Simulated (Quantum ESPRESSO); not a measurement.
**Single-point calculation of Al₂Ru**

- system: Al₂Ru (3 atoms in the cell)
- method: Kohn-Sham DFT of a periodic cell, PBEsol, GBRV 1.5 PBEsol, no spin polarisation (Quantum ESPRESSO 7.5)

The structure derives from a Materials Project entry.

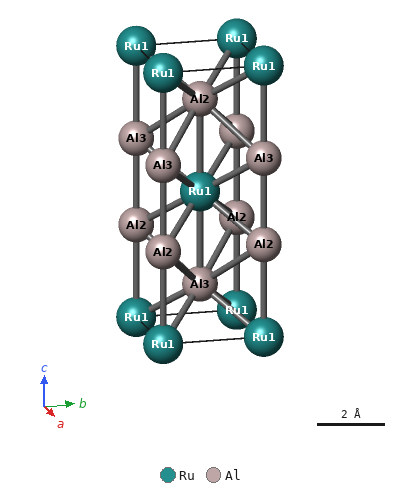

Fig. 1: The structure (ball-and-stick view of the cell 2 times as large as that of the calculation, set on its symmetry axes, seen slightly off an axis; atoms are numbered from 1 in the order of the input). An atom can appear more than once, as a periodic image.

**Results in brief**

- outcome: converged
- space group (tolerance 0.01 Å): I4/mmm (139)
- electrons treated: 22
- free energy: −2826.1679 eV
- Fermi energy: 14.036 eV
- gap on the k-point mesh: none (metallic)
- pressure: −0.59 GPa
- largest force (length of the vector): 0.032 eV/Å
- hardware: 2 threads of Arm Neoverse V2, 24 GiB of memory available, shared host
- wall time: 51 s (CPU time 100 s)
- peak memory: 0.3 GiB

**Notes**

Notes on the run: negative rho.

**Input file**
```
&CONTROL
  calculation = 'scf'
  prefix = 'pwscf'
  outdir = './tmp'
  pseudo_dir = './pseudo'
  tprnfor = .true.
  tstress = .true.
  disk_io = 'low'
/
&SYSTEM
  ibrav = 0
  celldm(1) = 8
  nat = 3
  ntyp = 2
  ecutwfc = 45
  ecutrho = 360
  nbnd = 18
  occupations = 'smearing'
  smearing = 'fd'
  degauss = 0.00367493
/
&ELECTRONS
  conv_thr = 6d-10
  electron_maxstep = 120
  mixing_beta = 0.5
/
ATOMIC_SPECIES
Ru   101.0700 ru_pbesol_v1.2.uspp.F.UPF
Al    26.9815 al_pbesol_v1.uspp.F.UPF
CELL_PARAMETERS alat
 -0.3685961875931   0.3685961875931   0.9972570395643
  0.3685961875931  -0.3685961875931   0.9972570395643
  0.3685961875931   0.3685961875931  -0.9972570395643
ATOMIC_POSITIONS crystal
Ru     0.0000000000    0.0000000000    0.0000000000
Al     0.3407978100    0.3407978100    0.0000000000
Al     0.6592021900    0.6592021900    0.0000000000
K_POINTS automatic
12 12 12 0 0 0
```

**File pp_density.in**
```
&INPUTPP
  prefix = 'pwscf'
  outdir = './tmp'
  filplot = 'density.dat'
  plot_num = 0
/
&PLOT
  nfile = 1
  filepp(1) = 'density.dat'
  iflag = 3
  output_format = 6
  fileout = 'density.cube'
/
```

**File pp_potential.in**
```
&INPUTPP
  prefix = 'pwscf'
  outdir = './tmp'
  filplot = 'potential.dat'
  plot_num = 11
/
&PLOT
  nfile = 1
  filepp(1) = 'potential.dat'
  iflag = 3
  output_format = 6
  fileout = 'potential.cube'
/
```

Launch command:
```bash
OMP_NUM_THREADS=1 mpirun -n 2 pw.x -nk 2 -in pw.in > pw.out
OMP_NUM_THREADS=1 mpirun -n 1 pp.x -in pp_density.in > pp_density.out
OMP_NUM_THREADS=1 mpirun -n 1 pp.x -in pp_potential.in > pp_potential.out
```

**What the program printed**
```
This program is part of the open-source Quantum ESPRESSO suite
     for quantum simulation of materials; please cite
         "P. Giannozzi et al., J. Phys.:Condens. Matter 21 395502 (2009);
         "P. Giannozzi et al., J. Phys.:Condens. Matter 29 465901 (2017);
         "P. Giannozzi et al., J. Chem. Phys. 152 154105 (2020);
          URL
     in publications or presentations arising from this work. More details at

     Message from routine setup:
     using ibrav=0 with symmetry is DISCOURAGED, use correct ibrav instead

     K-points division:     npool     =       2
     Subspace diagonalization in iterative solution of the eigenvalue problem:
     a serial algorithm will be used

     G-vector sticks info
     --------------------
     sticks:   dense  smooth     PW     G-vecs:    dense   smooth      PW
     Sum        1913     955    355                31993    11331    2653

     Using Slab Decomposition

     bravais-lattice index     =            0
     lattice parameter (alat)  =       8.0000  a.u.
     unit-cell volume          =     277.4845 (a.u.)^3
     number of atoms/cell      =            3
     number of atomic types    =            2
     number of electrons       =        22.00
     number of Kohn-Sham states=           18
     kinetic-energy cutoff     =      45.0000  Ry
     charge density cutoff     =     360.0000  Ry
     scf convergence threshold =      6.0E-10
     mixing beta               =       0.5000
     number of iterations used =            8  plain     mixing
     Exchange-correlation= SLA  PW   PSX  PSC
                           (   1   4  10   8   0   0   0)

     celldm(1)=   8.000000  celldm(2)=   0.000000  celldm(3)=   0.000000
     celldm(4)=   0.000000  celldm(5)=   0.000000  celldm(6)=   0.000000

     crystal axes: (cart. coord. in units of alat)
               a(1) = (  -0.368596   0.368596   0.997257 )
               a(2) = (   0.368596  -0.368596   0.997257 )
               a(3) = (   0.368596   0.368596  -0.997257 )

     reciprocal axes: (cart. coord. in units 2 pi/alat)
               b(1) = (  0.000000  1.356498  0.501375 )
               b(2) = (  1.356498  0.000000  0.501375 )
               b(3) = (  1.356498  1.356498  0.000000 )

     PseudoPot. # 1 for Ru read from file:
     ru_pbesol_v1.2.uspp.F.UPF
     Pseudo is Ultrasoft + core correction, Zval = 16.0
     Generated by new atomic code, or converted to UPF format
     Using radial grid of  967 points,  6 beta functions with:
                l(1) =   0
                l(2) =   0
                l(3) =   1
                l(4) =   1
                l(5) =   2
                l(6) =   2
     Q(r) pseudized with  8 coefficients,  rinner =    1.300   1.300   1.300
                                                       1.300   1.300

     PseudoPot. # 2 for Al read from file:
     al_pbesol_v1.uspp.F.UPF
     Pseudo is Ultrasoft + core correction, Zval =  3.0
     Generated by new atomic code, or converted to UPF format
     Using radial grid of  893 points,  3 beta functions with:
                l(1) =   0
                l(2) =   1
                l(3) =   2
     Q(r) pseudized with  8 coefficients,  rinner =    0.900   0.900   0.900
                                                       0.900   0.900

     atomic species   valence    mass     pseudopotential
     Ru               16.00   101.07000     Ru( 1.00)
     Al                3.00    26.98150     Al( 1.00)

     16 Sym. Ops., with inversion, found

   Cartesian axes

     site n.     atom                  positions (alat units)
         1        Ru     tau(   1) = (   0.0000000   0.0000000   0.0000000  )
         2        Al     tau(   2) = (   0.0000000   0.0000000   0.6797260  )
         3        Al     tau(   3) = (  -0.0000000  -0.0000000   1.3147880  )

     number of k points=   163  Fermi-Dirac smearing, width (Ry)=  0.0037

     Number of k-points >= 100: set verbosity='high' to print them.

     Dense  grid:    31993 G-vectors     FFT dimensions: (  60,  60,  60)

     Smooth grid:    11331 G-vectors     FFT dimensions: (  40,  40,  40)

     Initial potential from superposition of free atoms

     starting charge      20.9953, renormalised to      22.0000

     negative rho (up, down):  7.386E-02 0.000E+00
     Starting wfcs are   21 randomized atomic wfcs

     Self-consistent Calculation

     iteration #  1     ecut=    45.00 Ry     beta= 0.50
     Davidson diagonalization with overlap
     ethr =  1.00E-02,  avg # of iterations =  4.9

     negative rho (up, down):  7.463E-02 0.000E+00

     total energy              =    -206.56096771 Ry
     estimated scf accuracy    <       2.46457818 Ry

     iteration #  2     ecut=    45.00 Ry     beta= 0.50
     Davidson diagonalization with overlap
     ethr =  1.00E-02,  avg # of iterations =  2.1

     negative rho (up, down):  7.354E-02 0.000E+00

     total energy              =    -207.06397505 Ry
     estimated scf accuracy    <       5.06703414 Ry

     iteration #  3     ecut=    45.00 Ry     beta= 0.50
     Davidson diagonalization with overlap
     ethr =  1.00E-02,  avg # of iterations =  1.9

     negative rho (up, down):  7.322E-02 0.000E+00

     total energy              =    -207.71672620 Ry
     estimated scf accuracy    <       0.02006498 Ry

     iteration #  4     ecut=    45.00 Ry     beta= 0.50
     Davidson diagonalization with overlap
     ethr =  9.12E-05,  avg # of iterations =  3.3

     negative rho (up, down):  7.331E-02 0.000E+00

     total energy              =    -207.71925395 Ry
     estimated scf accuracy    <       0.00242201 Ry

     iteration #  5     ecut=    45.00 Ry     beta= 0.50
     Davidson diagonalization with overlap
     ethr =  1.10E-05,  avg # of iterations =  2.4

     negative rho (up, down):  7.339E-02 0.000E+00

     total energy              =    -207.71949009 Ry
     estimated scf accuracy    <       0.00013129 Ry

     iteration #  6     ecut=    45.00 Ry     beta= 0.50
     Davidson diagonalization with overlap
     ethr =  5.97E-07,  avg # of iterations =  2.6

     negative rho (up, down):  7.340E-02 0.000E+00

     total energy              =    -207.71950855 Ry
     estimated scf accuracy    <       0.00002099 Ry

     iteration #  7     ecut=    45.00 Ry     beta= 0.50
     Davidson diagonalization with overlap
     ethr =  9.54E-08,  avg # of iterations =  1.5

     negative rho (up, down):  7.339E-02 0.000E+00

     total energy              =    -207.71951162 Ry
     estimated scf accuracy    <       0.00000006 Ry

     iteration #  8     ecut=    45.00 Ry     beta= 0.50
     Davidson diagonalization with overlap
     ethr =  2.83E-10,  avg # of iterations =  4.4

     negative rho (up, down):  7.338E-02 0.000E+00

     total energy              =    -207.71951173 Ry
     estimated scf accuracy    <       0.00000003 Ry

     iteration #  9     ecut=    45.00 Ry     beta= 0.50
     Davidson diagonalization with overlap
     ethr =  1.44E-10,  avg # of iterations =  1.1

     negative rho (up, down):  7.338E-02 0.000E+00

     End of self-consistent calculation

     Number of k-points >= 100: set verbosity='high' to print the bands.

     the Fermi energy is    14.0362 ev

!    total energy              =    -207.71951174 Ry
     estimated scf accuracy    <          3.8E-10 Ry
     smearing contrib. (-TS)   =      -0.00015665 Ry
     internal energy E=F+TS    =    -207.71935509 Ry

     The total energy is F=E-TS. E is the sum of the following terms:
     one-electron contribution =     -92.51817347 Ry
     hartree contribution      =      57.02446325 Ry
     xc contribution           =     -34.53448951 Ry
     ewald contribution        =    -137.69115537 Ry

     convergence has been achieved in   9 iterations

     negative rho (up, down):  7.338E-02 0.000E+00

     Forces acting on atoms (cartesian axes, Ry/au):

     atom    1 type  1   force =    -0.00000000   -0.00000000    0.00000000
     atom    2 type  2   force =    -0.00000000   -0.00000000    0.00123311
     atom    3 type  2   force =     0.00000000    0.00000000   -0.00123311

     Total force =     0.001744     Total SCF correction =     0.000001

     Computing stress (Cartesian axis) and pressure

     negative rho (up, down):  7.338E-02 0.000E+00
          total   stress  (Ry/bohr**3)                   (kbar)     P=       -5.88
  -0.00002124   0.00000000  -0.00000000           -3.12        0.00       -0.00
  -0.00000000  -0.00002124  -0.00000000           -0.00       -3.12       -0.00
  -0.00000000  -0.00000000  -0.00007743           -0.00       -0.00      -11.39

=------------------------------------------------------------------------------=
   JOB DONE.
=------------------------------------------------------------------------------=
```

**File pp_potential.out**
```
This program is part of the open-source Quantum ESPRESSO suite
     for quantum simulation of materials; please cite
         "P. Giannozzi et al., J. Phys.:Condens. Matter 21 395502 (2009);
         "P. Giannozzi et al., J. Phys.:Condens. Matter 29 465901 (2017);
         "P. Giannozzi et al., J. Chem. Phys. 152 154105 (2020);
          URL
     in publications or presentations arising from this work. More details at

     ./tmp/pwscf.save/

     IMPORTANT: XC functional enforced from input :
     Exchange-correlation= PBESOL
                           (   1   4  10   8   0   0   0)
     Any further DFT definition will be discarded
     Please, verify this is what you really want

     G-vector sticks info
     --------------------
     sticks:   dense  smooth     PW     G-vecs:    dense   smooth      PW
     Sum        1913     955    355                31993    11331    2653

     Using Slab Decomposition

     negative rho (up, down):  7.338E-02 0.000E+00

     Calling punch_plot, plot_num =  11
     Writing data to file  potential.dat
     Reading data from file  potential.dat

     Writing data to be plotted to file potential.cube
     Plot Type: 3D                     Output format: Gaussian cube

=------------------------------------------------------------------------------=
   JOB DONE.
=------------------------------------------------------------------------------=
```

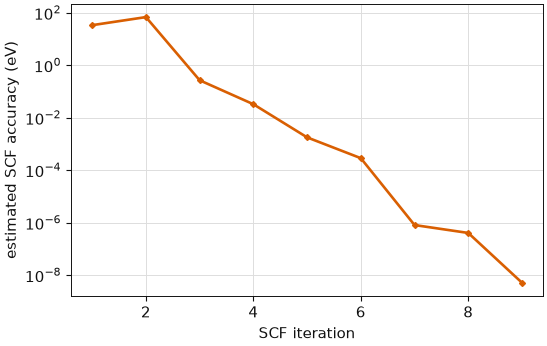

Fig. 2: Convergence of the self-consistent field: estimated SCF accuracy against the iteration. The field takes 9 iterations in all.
